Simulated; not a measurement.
# RbVBr3: what the fields show

Input file:

```
crystal:
  lattice:
    - [7.5460322483, 0.0, 0.0]
    - [-3.7730161241, 6.5350556248, 0.0]
    - [0.0, 0.0, 6.5313058511]
  atoms:
    - { symbol: Rb, position: [0.3333333333, 0.6666666667, 0.75] }
    - { symbol: Rb, position: [0.6666666667, 0.3333333333, 0.25] }
    - { symbol: V, position: [0.0, 0.0, 0.0], spin: 2.78 }
    - { symbol: V, position: [0.0, 0.0, 0.5], spin: 2.78 }
    - { symbol: Br, position: [0.1591941845, 0.318388369, 0.25] }
    - { symbol: Br, position: [0.8408058155, 0.1591941845, 0.75] }
    - { symbol: Br, position: [0.681611631, 0.8408058155, 0.25] }
    - { symbol: Br, position: [0.8408058155, 0.681611631, 0.75] }
    - { symbol: Br, position: [0.1591941845, 0.8408058155, 0.25] }
    - { symbol: Br, position: [0.318388369, 0.1591941845, 0.75] }
basis:
  ecutwfc: 420
kpoints:
  mp_grid: { grid: [6, 6, 4] }
hamiltonian:
  xc: pbe
scf:
  occupations: { method: gaussian, width: 0.02 }
output:
  forces: true
  stress: true
  eigenvalues: true
  populations: true
  write_density: true
  write_potential: true
  elf: true
  volumetric_format: npy
magnetization:
  spin_polarized: true
relax:
  adjacent_minimum: "off"
  f_tol: 0.01
  max_steps: 80
  cell: { stress_tol: 0.05 }
```

Command:

```sh
dft run input.yaml --threads 1 --pin off --max-ram 2560MiB --backend cpu --events-out ev --progress --plain --runs-dir out
```

Below, planes, directions and counts refer to the conventional cell (a = 7.55 Å, b = 7.55 Å, c = 6.53 Å, α = 90.00°, β = 90.00°, γ = 120.00°).

Space group P6₃/mmc; started from the database_194 prototype, which need not be the ambient phase; the SCF solution may not be the lowest one; the program warned that another magnetic order may lie lower; spin-polarised.

Method: DFT PBE, scalar-relativistic, plane waves, PAW.

The density is the valence pseudo-density of a PAW calculation; it isn't the true density close to the nuclei.

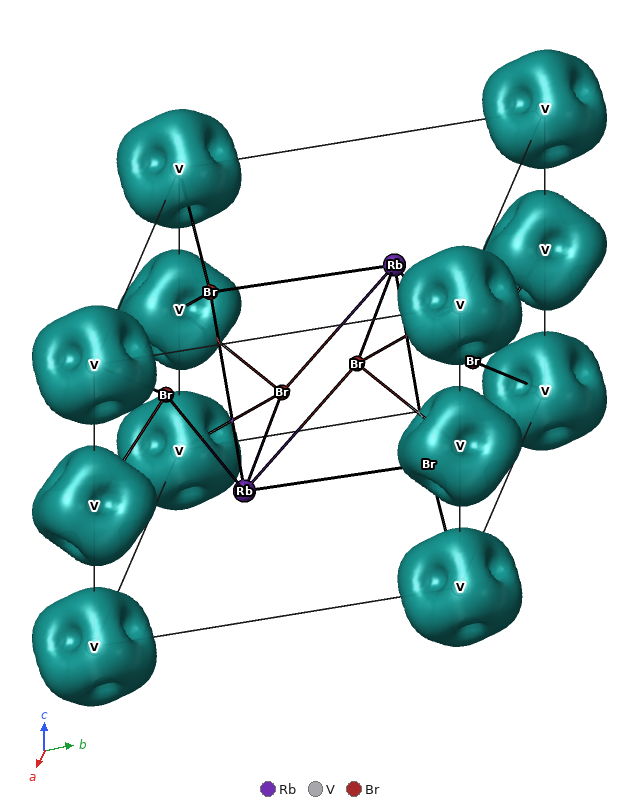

Figure 1. Isosurface of the spin density at +0.08 e/Å³ (teal), seen at an oblique angle. Sticks mark near contacts.

> Describe the spin distribution.

The largest spin moments sit on V: +2.5 μB (×2) in one cell of 10 atoms: parallel moments (a ferromagnetic arrangement) in this solution. The cell of the calculation (10 atoms) carries 6.0 μB of net spin moment.

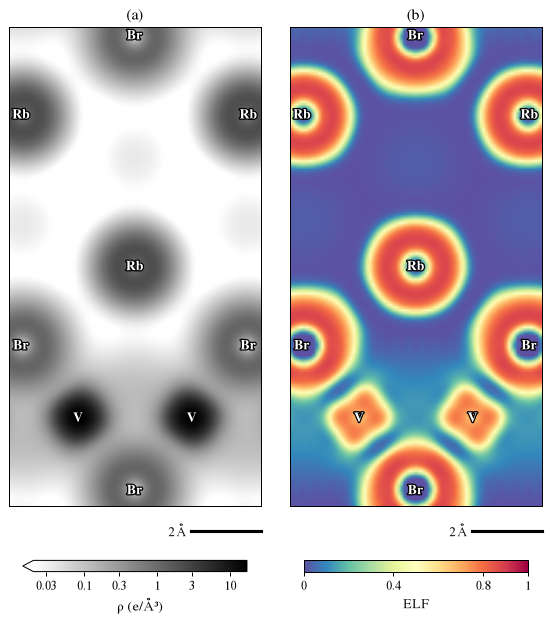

Figure 2. (a) valence charge density (pseudo); (b) ELF on the (110) plane of the conventional cell.

> What do the fields say about this system?

- Atoms in the plane: Rb, V and Br.
- V–Br (2.64 Å): ρ is about 0.32 e/Å³ halfway, with its minimum of 0.26 e/Å³ about 1.1 Å from V; the ELF is about 0.50 at the midpoint.
- Rb–Br (3.98 Å): ρ at the midpoint is about 0.02 e/Å³; the ELF is about 0 at the midpoint; a closed-shell, largely ionic contact.
- Between the atoms the lowest density in this plane is 0.006 e/Å³.
- The features right at Rb and V lie inside the PAW spheres, where the map follows smoothed inner orbitals and isn't to be read closely.

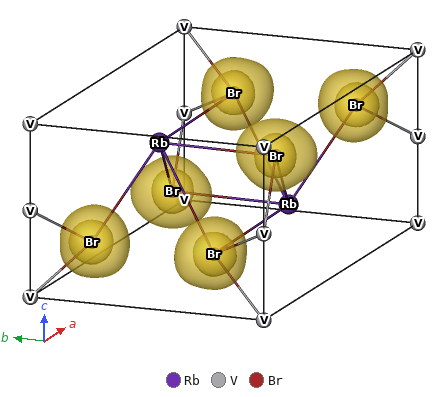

Figure 3. Isosurface of the electron localisation function at 0.8 (yellow), seen at an oblique angle. Core shells and regions of very low density are left out. Sticks mark near contacts.

> Describe the localisation domains.

At this value the surface marks out six regions wrapped around Br (the valence shell of each), counted in one cell of 10 atoms. Regions shared between cells count once.


 Rb–Br (3.77 Å): the ELF is about 0.05 at the midpoint: a closed-shell, largely ionic contact.

The PBE cell relaxation behind this (10 atoms in its input) took 2.8 min (wall time) on one thread of Arm Neoverse V2, with a peak memory of 0.94 GiB. The host was shared, so the time is rough. The program was a development build.
